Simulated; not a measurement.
**Run report: HfIn₂₆P₂₇, geometry relaxation (part 4 of 4)**

Continued. System: HfIn₂₆P₂₇ (defect cell, 54 atoms in the cell). Method: DFT PBE, scalar-relativistic, plane waves, PAW, spin-polarised; cutoff 420 eV, 1×1×1 k-mesh, Gaussian smearing of 0.05 eV, collinear spins. The structure derives from an entry of the Crystallography Open Database. The run did not end well.

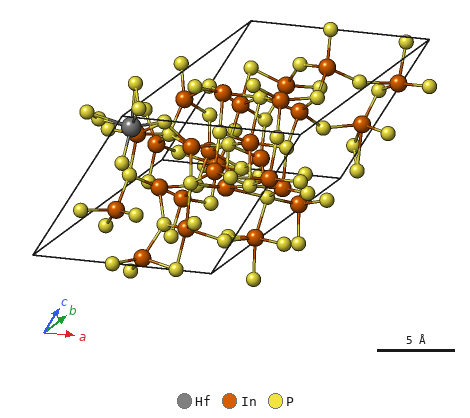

Fig. 1: The geometry at step 23 of the log (ball-and-stick view of the cell of the calculation, seen at an oblique angle; bonded neighbours outside the cell are drawn too).

### Trajectory as extended XYZ, continued
```
54
Lattice="0.0000 8.5650 8.5650 8.5650 0.0000 8.5650 8.5650 8.5650 0.0000" Properties=species:S:1:pos:R:3:forces:R:3 step=15 energy=-181665.38083
Hf   -0.5363   -0.1481    0.8448   -0.0343   0.2004   0.0245
In    3.1196    2.9971   -0.6614    0.0147  -0.0506   0.0305
In    5.7368    5.6834   -0.0751   -0.0495   0.0456   0.0022
In    2.8562    0.0700    2.5771    0.0100   0.0032  -0.0035
In    5.9907    2.8481    2.6388    0.0558   0.0105   0.0236
In    8.1662    5.8710    3.0315   -0.0022  -0.0666   0.0487
In    6.0346    0.0309    5.7602    0.0388   0.0120  -0.0157
In    8.6421    3.0931    6.0879   -0.0600   0.0008  -0.0243
In   11.3957    5.9802    5.8272    0.0248   0.0454   0.0661
In    0.3060    2.9787    2.4971   -0.0250  -0.0171   0.0308
In    3.0246    5.7873    2.5413    0.0519  -0.0070   0.0607
In    5.1667    9.1044    3.0841    0.0026  -0.0490   0.0248
In    2.7170    2.3691    5.7009    0.0192  -0.0087   0.0103
In    5.3760    5.1246    5.6676    0.0194  -0.0061  -0.0047
In    8.0636    8.3911    5.7557   -0.0362  -0.0113   0.0036
In    5.6032    3.3029    8.6279    0.0215   0.0072  -0.0545
In    8.6561    5.9514    8.3478   -0.0485  -0.0030   0.1178
In   11.4266    8.8091    8.6167    0.0113  -0.0226   0.0181
In    0.4102    5.5494    5.1994   -0.0940  -0.0483   0.0541
In    2.8258    8.5351    6.1578   -0.1633  -0.1014   0.0249
In    6.0105   11.5159    5.9443   -0.0116   0.0118  -0.0226
In    2.5219    5.5505    8.4852   -0.0389   0.0321   0.0565
In    5.8638    8.5842    8.6454   -0.0262   0.0206   0.0788
In    8.7074   11.3688    8.3499   -0.0570   0.0810   0.0282
In    5.7264    5.3694   11.6344   -0.0275   0.0162   0.0006
In    8.5233    8.3253   11.0841   -0.0109  -0.0069   0.0250
In   11.1384   11.5477   11.3449   -0.0433   0.0395   0.0646
P     2.7993    2.6640    3.2063   -0.0473   0.0193   0.0059
P     5.5536    5.2904    3.1405    0.0327   0.0192   0.0197
P     8.8431    8.3322    3.2281   -0.0084   0.0798  -0.1239
P     6.1882    2.6192    6.2541   -0.0410  -0.0172  -0.0287
P     8.9186    5.6230    5.5367    0.0311  -0.0211  -0.1357
P    12.0616    8.4587    6.2008   -0.0706  -0.0346  -0.0725
P     8.9404    2.0786    8.5717   -0.1165  -0.2043   0.0104
P    11.1110    5.3750    8.5389   -0.0312  -0.0298  -0.0512
P    14.0900    8.2063    9.2895    0.1126   0.0301   0.0018
P     2.8840    6.0106    5.9995    0.1436   0.0745  -0.0067
P     5.4215    9.1004    5.6167    0.1734  -0.0726  -0.0168
P     8.6247   11.6272    5.8350   -0.0490  -0.0067   0.0186
P     6.1423    5.8870    7.9951   -0.1098   0.0354   0.0281
P     8.6334    8.6774    8.3467    0.0049   0.0066   0.0034
P    11.5747   11.5506    8.2015    0.0951   0.0699   0.0127
P     8.2301    5.7124   11.2509    0.0490   0.1142  -0.0521
P    11.1303    8.5183   11.1300   -0.0530  -0.0573  -0.0366
P    14.8145   11.3895   11.0244   -0.0635   0.0039  -0.0400
P     2.1309    9.2433    8.6337    0.0757   0.1042   0.0345
P     5.5785   11.6030    8.5937    0.0626  -0.0929  -0.0463
P     8.4213   14.7035    8.3539    0.0335   0.0348  -0.1529
P     6.0932    8.9434   11.6603   -0.0286  -0.0074   0.0330
P     8.6206   12.0925   10.7553   -0.0193  -0.1061   0.0289
P    11.9015   14.5404   10.9035    0.1674  -0.0860  -0.0411
P     8.3635    7.6265   15.2461    0.0313  -0.1086  -0.0206
P    10.9307   10.8938   13.9686    0.0350   0.1003  -0.0266
P    13.8374   13.9075   14.2297    0.0487   0.0250  -0.0139
54
Lattice="0.0000 8.5650 8.5650 8.5650 0.0000 8.5650 8.5650 8.5650 0.0000" Properties=species:S:1:pos:R:3:forces:R:3 step=19 energy=-181665.66030
Hf   -0.5932   -0.1906    0.9389   -0.0185   0.0119  -0.1209
In    3.2299    2.9475   -0.6571   -0.0097   0.0109  -0.0557
In    5.7597    5.6510   -0.0726    0.0334  -0.0034  -0.0309
In    2.9504    0.1566    2.5992    0.1665  -0.0050   0.0098
In    6.2147    2.8546    2.6800   -0.0750  -0.0153  -0.0096
In    8.3121    5.9033    3.0090   -0.0040   0.0439  -0.0578
In    6.0657    0.0944    5.7834    0.0154  -0.0187  -0.0207
In    8.7085    3.1709    6.0660   -0.0173  -0.0033  -0.0219
In   11.4239    6.0597    6.0071    0.0106   0.0416  -0.1179
In    0.0677    2.8140    2.4536    0.0449   0.0088   0.0433
In    3.1025    5.4779    2.5798    0.0475   0.2218  -0.0990
In    5.0239    9.0014    3.1352   -0.1203  -0.0081  -0.0242
In    2.6565    2.4429    5.7064    0.0295  -0.0040  -0.0615
In    5.4615    5.1920    5.6177   -0.0357   0.0036  -0.0441
In    8.0131    8.3406    5.8076   -0.0676  -0.0314  -0.0539
In    5.5831    3.3607    8.5716    0.0029  -0.0186  -0.0195
In    8.6393    5.9514    8.5477   -0.0096  -0.0899  -0.0474
In   11.4100    8.8618    8.6744    0.0790  -0.0343   0.0315
In    0.4068    5.4253    5.1268    0.0620   0.0066  -0.0769
In    2.5581    8.5070    6.1089    0.0286  -0.0011  -0.0077
In    5.9347   11.4808    5.9008    0.0335  -0.0146   0.0045
In    2.5547    5.5740    8.3950    0.0522  -0.0454  -0.0254
In    5.8922    8.6043    8.6802   -0.0572  -0.0456  -0.0180
In    8.6032   11.4079    8.3580    0.0023  -0.0090   0.0074
In    5.6534    5.3528   11.6657    0.0120   0.0335  -0.0430
In    8.4809    8.2979   11.1345    0.0725  -0.0335  -0.0102
In   11.3024   11.9431   11.3978    0.0194  -0.1120   0.0034
P     2.5446    3.0112    3.2189   -0.0784  -0.2303   0.0789
P     5.6748    5.2829    3.0824   -0.0134   0.0227   0.0735
P     8.9174    8.4452    3.2781    0.0293   0.0324   0.1799
P     6.2430    2.6797    6.2170    0.0731  -0.0128   0.0259
P     8.9669    5.7034    5.4837    0.0306   0.0313   0.0672
P    12.0874    8.5381    6.2241   -0.0007   0.0355   0.0121
P     8.8737    1.9123    8.4831    0.0617   0.0171   0.0473
P    11.1057    5.2690    8.5537   -0.0218   0.0570   0.0557
P    14.0701    8.1721    9.3148    0.0490   0.0052  -0.0172
P     2.9261    5.9983    5.8945   -0.0035  -0.0185   0.0838
P     5.3735    9.0510    5.6510    0.0559   0.0006   0.0119
P     8.5659   11.5574    5.8501    0.0060  -0.0538  -0.0425
P     6.1517    5.9234    7.9582   -0.0198  -0.0050  -0.0020
P     8.6643    8.6790    8.3902    0.0453   0.0555  -0.0258
P    11.5903   11.5620    8.1969    0.0241  -0.0204   0.1232
P     8.0844    5.7246   11.2019    0.0079   0.0384   0.0818
P    11.1259    8.0848   11.1505   -0.0050  -0.0243  -0.0086
P    14.5741   11.3637   11.0082   -0.1148   0.0299   0.0365
P     2.2015    9.3132    8.6295   -0.1490  -0.0884   0.0326
P     5.7042   11.4968    8.6191   -0.0362   0.0886  -0.0229
P     8.5057   14.7837    8.2737   -0.0392  -0.0438   0.0710
P     6.0018    8.9586   11.6716   -0.1391   0.0383  -0.0443
P     8.7486   12.1018   10.7631    0.0385  -0.1001  -0.0058
P    11.9199   14.5480   10.8082    0.0018   0.1759   0.0193
P     8.4257    7.5665   15.0888   -0.0296   0.0360   0.0024
P    11.0107   10.9470   13.9493   -0.0869  -0.0153  -0.0414
P    13.8379   13.9085   14.2504    0.0173   0.0587   0.0739
54
Lattice="0.0000 8.5650 8.5650 8.5650 0.0000 8.5650 8.5650 8.5650 0.0000" Properties=species:S:1:pos:R:3:forces:R:3 step=23 energy=-181665.82999
Hf   -0.4815   -0.2196    0.9510   -0.0293  -0.0245  -0.0013
In    3.1852    2.9535   -0.7487   -0.0028   0.0002  -0.0105
In    5.8272    5.7383   -0.1480    0.0160  -0.0073  -0.0057
In    3.0719    0.2858    2.7104    0.0046  -0.0244   0.0161
In    6.1466    2.9224    2.6266   -0.0093  -0.0114  -0.0121
In    8.3523    5.8494    2.9441    0.0056  -0.0021  -0.0046
In    6.0920    0.0796    5.7098   -0.0068   0.0099   0.0055
In    8.6999    3.1548    6.0979    0.0104  -0.0120   0.0139
In   11.4126    6.1060    5.9243   -0.0103  -0.0059   0.0327
In    0.0302    2.7249    2.5966   -0.0078  -0.0198   0.0101
In    3.1412    5.4596    2.4956    0.0016   0.0142  -0.0109
In    4.9184    9.0105    3.1336    0.0034   0.0193  -0.0213
In    2.7432    2.5099    5.8306   -0.0055   0.0183  -0.0050
In    5.4654    5.1529    5.6529    0.0066   0.0022  -0.0023
In    7.9347    8.2440    5.7559    0.0135  -0.0033   0.0037
In    5.6207    3.3016    8.6189   -0.0089  -0.0217   0.0101
In    8.5921    5.8874    8.5644    0.0069   0.0088   0.0114
In   11.4506    8.7690    8.6504   -0.0222   0.0049   0.0036
In    0.5090    5.4133    5.0638    0.0068  -0.0136   0.0056
In    2.4879    8.4637    6.2141   -0.0144   0.0045   0.0221
In    5.9723   11.5267    5.8631    0.0228  -0.0071  -0.0198
In    2.6102    5.5268    8.4629    0.0073   0.0091  -0.0075
In    5.8394    8.5898    8.6258   -0.0048  -0.0132   0.0129
In    8.5312   11.3622    8.2868   -0.0067  -0.0120  -0.0160
In    5.6292    5.4142   11.6375   -0.0059  -0.0061  -0.0005
In    8.4392    8.3617   11.0455   -0.0063  -0.0017   0.0082
In   11.3209   11.9030   11.3124   -0.0102  -0.0110  -0.0051
P     2.5088    3.0578    3.3195   -0.0115  -0.0024   0.0278
P     5.6857    5.3398    3.1435    0.0130   0.0143   0.0254
P     9.0110    8.4207    3.3328   -0.0183   0.0175   0.0248
P     6.2488    2.6454    6.2513    0.0077  -0.0046   0.0045
P     8.9617    5.6770    5.4408   -0.0116   0.0005  -0.0154
P    12.1224    8.5660    6.1978    0.0155  -0.0111  -0.0319
P     8.8826    1.9671    8.5748    0.0045  -0.0163  -0.0058
P    11.0592    5.2845    8.5029   -0.0185   0.0084  -0.0215
P    14.1647    8.2067    9.3340    0.0080  -0.0077  -0.0194
P     2.9623    5.9548    5.9759   -0.0050  -0.0041  -0.0019
P     5.3666    9.0880    5.6446   -0.0201  -0.0124   0.0196
P     8.6067   11.5520    5.7616   -0.0005   0.0056  -0.0063
P     6.1112    5.8718    8.0024    0.0005  -0.0017  -0.0169
P     8.6629    8.6744    8.2745    0.0199   0.0014  -0.0161
P    11.6206   11.5056    8.4237    0.0121  -0.0157   0.0567
P     8.0596    5.7939   11.2205    0.0135   0.0297   0.0007
P    11.0998    8.0301   11.1073   -0.0065   0.0111  -0.0135
P    14.5249   11.3874   11.0904    0.0358  -0.0177  -0.0250
P     2.1885    9.3186    8.7344   -0.0056   0.0068  -0.0475
P     5.6511   11.6621    8.5834    0.0138   0.0529   0.0083
P     8.5472   14.7359    8.2567   -0.0347   0.0249   0.0016
P     5.8716    9.0281   11.5990    0.0193  -0.0075  -0.0089
P     8.7238   12.0100   10.7017   -0.0050  -0.0034   0.0064
P    11.8955   14.6485   10.8599   -0.0029   0.0121   0.0030
P     8.4405    7.5161   15.0636    0.0246   0.0222   0.0081
P    10.9492   10.8626   13.9026    0.0002   0.0077  -0.0096
P    13.8430   13.9688   14.2487   -0.0021  -0.0048   0.0193
54
Lattice="0.0000 8.5650 8.5650 8.5650 0.0000 8.5650 8.5650 8.5650 0.0000" Properties=species:S:1:pos:R:3:forces:R:3 step=26 energy=-181665.88103
Hf   -0.5151   -0.2670    0.9857   -0.0185   0.0563   0.0001
In    3.2284    2.9526   -0.7922   -0.0084   0.0202   0.0443
In    5.8971    5.8148   -0.2702    0.0107   0.0416   0.0088
In    3.0626    0.2527    2.8875    0.0407  -0.0261   0.0458
In    6.0666    3.0135    2.5886   -0.0763   0.0008   0.0555
In    8.3569    5.8094    2.9024   -0.0320   0.0174  -0.0201
In    6.1102    0.1151    5.6617    0.0345  -0.0362   0.0130
In    8.7012    3.1309    6.1557   -0.0108   0.0365  -0.0195
In   11.3677    6.1087    5.9885    0.0023   0.0238  -0.0060
In    0.1280    2.5711    2.6457    0.1120   0.0061   0.0133
In    3.1457    5.5211    2.4771   -0.0457   0.0070  -0.0216
In    4.9298    9.0484    3.0800    0.0005  -0.0141  -0.0066
In    2.8163    2.6273    5.9248   -0.0079  -0.0213  -0.0577
In    5.5023    5.1569    5.6935   -0.0041  -0.0118  -0.0158
In    7.8639    8.1268    5.7581   -0.0072   0.0171  -0.0229
In    5.6395    3.2348    8.6737   -0.0178   0.0104  -0.0171
In    8.5221    5.8765    8.7017   -0.0012   0.0055  -0.0182
In   11.3990    8.7564    8.5009    0.0466   0.0307   0.0323
In    0.5429    5.3971    5.0495   -0.0231   0.0222  -0.0381
In    2.4728    8.4361    6.2766    0.1031  -0.0011  -0.0018
In    5.9958   11.4889    5.7778   -0.0184  -0.0076   0.0095
In    2.6578    5.5093    8.4672    0.0137  -0.0503  -0.0110
In    5.7872    8.5472    8.6449    0.0264  -0.0081  -0.0036
In    8.4283   11.2970    8.2250   -0.0130   0.0253   0.0014
In    5.6205    5.4080   11.6340    0.0792  -0.0402  -0.0156
In    8.4759    8.5093   11.0543    0.0096  -0.0142   0.0033
In   11.2135   11.8760   11.3266   -0.0109   0.0582   0.0603
P     2.5421    3.1407    3.3659   -0.0520  -0.0021  -0.0526
P     5.6796    5.4363    3.2042    0.0445  -0.0145  -0.0282
P     8.9770    8.4138    3.3817    0.0068  -0.0323  -0.0245
P     6.2398    2.6434    6.2905    0.0165   0.0239   0.0112
P     8.9403    5.6464    5.3883    0.0173  -0.0391   0.0434
P    12.1302    8.5788    6.0307   -0.0160   0.0327  -0.0532
P     8.9415    1.8782    8.6008    0.0836  -0.1013   0.0155
P    10.9624    5.2436    8.5028    0.0434  -0.0283   0.0129
P    14.1519    8.2304    9.2400   -0.0707  -0.0073  -0.0121
P     2.9802    5.9086    5.9739    0.0081  -0.0377   0.0431
P     5.3209    9.0506    5.6306    0.0043   0.0144  -0.0065
P     8.6299   11.5327    5.6929    0.0214  -0.0191   0.0170
P     6.0689    5.8133    8.0635   -0.0252   0.0174   0.0168
P     8.6649    8.6380    8.2037   -0.0457  -0.0346   0.0051
P    11.6391   11.4685    8.6579    0.0388  -0.0297   0.0199
P     8.0319    5.9776   11.2939   -0.0284   0.0334   0.0531
P    11.1155    8.0962   10.9844   -0.0366  -0.0152   0.0413
P    14.6927   11.3738   11.1167   -0.0397   0.0520   0.0118
P     2.3104    9.3270    8.7817   -0.0668   0.0749  -0.0491
P     5.6784   11.8254    8.5572   -0.0239  -0.0510  -0.0136
P     8.5850   14.7589    8.2193   -0.0146  -0.0193   0.0475
P     5.9089    9.0992   11.5545    0.0076   0.0223  -0.0190
P     8.6564   11.9690   10.6388    0.0415  -0.0130   0.0056
P    11.8758   14.6151   10.8806   -0.0426  -0.0172   0.0106
P     8.4623    7.5336   15.0264   -0.0329   0.0019  -0.0318
P    10.9247   10.8244   13.8878   -0.0270   0.0406  -0.0505
P    13.7841   13.9228   14.2382    0.0041   0.0001  -0.0257
54
Lattice="0.0000 8.5650 8.5650 8.5650 0.0000 8.5650 8.5650 8.5650 0.0000" Properties=species:S:1:pos:R:3:forces:R:3 step=30 energy=-181665.95722
Hf   -0.6463   -0.2688    0.9889    0.0007  -0.0057  -0.0150
In    3.2390    2.9720   -0.8048   -0.0017   0.0001  -0.0013
In    5.9078    5.8051   -0.3609    0.0148   0.0103   0.0036
In    3.0836    0.1320    3.0268    0.0097   0.0071  -0.0499
In    5.9150    3.0601    2.6057   -0.0177  -0.0092  -0.0193
In    8.2788    5.8004    2.8998    0.0079   0.0108   0.0022
In    6.1542    0.1124    5.6711   -0.0027   0.0131  -0.0060
In    8.7136    3.1347    6.1645    0.0148   0.0196  -0.0059
In   11.3658    6.1643    5.9983   -0.0083  -0.0195  -0.0032
In    0.2837    2.5146    2.5729    0.0183   0.0115   0.0193
In    3.0678    5.5904    2.4578   -0.0227   0.0009   0.0020
In    4.9545    9.0599    3.0062   -0.0085  -0.0170  -0.0189
In    2.8032    2.7233    5.9215   -0.0400   0.0008  -0.0783
In    5.5051    5.1529    5.7087   -0.0047   0.0044   0.0059
In    7.8548    8.1278    5.7143    0.0101   0.0004   0.0164
In    5.6598    3.2374    8.6983   -0.0288   0.0140  -0.0086
In    8.4908    5.9267    8.7242   -0.0004   0.0019  -0.0175
In   11.3618    8.7948    8.4359   -0.0049   0.0299  -0.0071
In    0.4934    5.4065    5.0660   -0.0139   0.0059   0.0083
In    2.6443    8.3860    6.3091   -0.0014  -0.0029  -0.0086
In    5.9676   11.4460    5.7452    0.0244  -0.0013  -0.0038
In    2.6525    5.4235    8.5380   -0.0035  -0.0211  -0.0020
In    5.7925    8.5620    8.6505   -0.0072  -0.0059  -0.0051
In    8.3844   11.3078    8.2389    0.0051   0.0077  -0.0226
In    5.6755    5.3485   11.6041   -0.0194   0.0075   0.0192
In    8.5026    8.6134   11.0901   -0.0059  -0.0142   0.0075
In   11.0933   11.9409   11.4471    0.0033   0.0123   0.0782
P     2.6198    3.1853    3.3089    0.0136  -0.0259   0.0048
P     5.6237    5.4984    3.2204    0.0038   0.0147   0.0100
P     8.9502    8.3882    3.3457   -0.0158   0.0129  -0.0285
P     6.2601    2.6555    6.3192   -0.0034  -0.0226  -0.0103
P     8.9467    5.6513    5.3786   -0.0111  -0.0128  -0.0056
P    12.1356    8.6549    5.8767    0.0150  -0.0080   0.0607
P     9.0433    1.7369    8.5489    0.0570  -0.0576   0.0246
P    10.9297    5.2461    8.4766    0.0034   0.0263   0.0052
P    14.0329    8.2071    9.1155    0.0063   0.0020  -0.0076
P     2.9567    5.7719    6.0492    0.0308  -0.0402   0.0015
P     5.3007    8.9977    5.5697    0.0278   0.0057  -0.0045
P     8.6134   11.5245    5.6989    0.0053  -0.0050  -0.0004
P     6.0311    5.8184    8.0870   -0.0108   0.0008   0.0322
P     8.6441    8.6365    8.1497    0.0014  -0.0148   0.0347
P    11.6870   11.3994    8.9375    0.0326   0.0201  -0.0161
P     8.0407    6.0855   11.3217    0.0360   0.0169  -0.0119
P    11.0962    8.1488   10.9533   -0.0162  -0.0081  -0.0109
P    14.8670   11.3415   11.0950    0.0017  -0.0001   0.0293
P     2.4677    9.3218    8.7901   -0.0597   0.0407  -0.0242
P     5.6826   11.8394    8.5471   -0.0011  -0.0209   0.0229
P     8.5748   14.7970    8.2374    0.0024  -0.0065   0.0375
P     5.9580    9.1368   11.5464   -0.0088   0.0021   0.0196
P     8.5836   11.9559   10.6673    0.0023  -0.0083   0.0075
P    11.8833   14.5329   10.9443   -0.0134   0.0144  -0.0007
P     8.5225    7.5776   15.0406   -0.0138  -0.0198  -0.0100
P    10.9100   10.7943   13.8811   -0.0131   0.0138  -0.0091
P    13.7515   13.8870   14.2013    0.0105   0.0187  -0.0405
```

### Outcome

| quantity | value |
| --- | --- |
| outcome | not converged |
| hardware | 8 threads of Arm Neoverse V2, 24 GiB of memory available, shared host |
| wall time | 12 min (CPU time 1.5 h) |
| peak memory | 2.9 GiB |

### Diagnosis

The run did not converge: “geometry relaxation did not converge after 30 steps: max|allowed force component| = 7.83e-2 eV/Å (threshold 5.0e-2). Raise `relax.max_steps` over both its present limit and 30, loosen `relax.f_tol`, or start from a geometry closer to equilibrium …” Its last values aren't those of a finished run. The program warns: a screening estimate came out negative during mixing; starting moments were lost or changed.
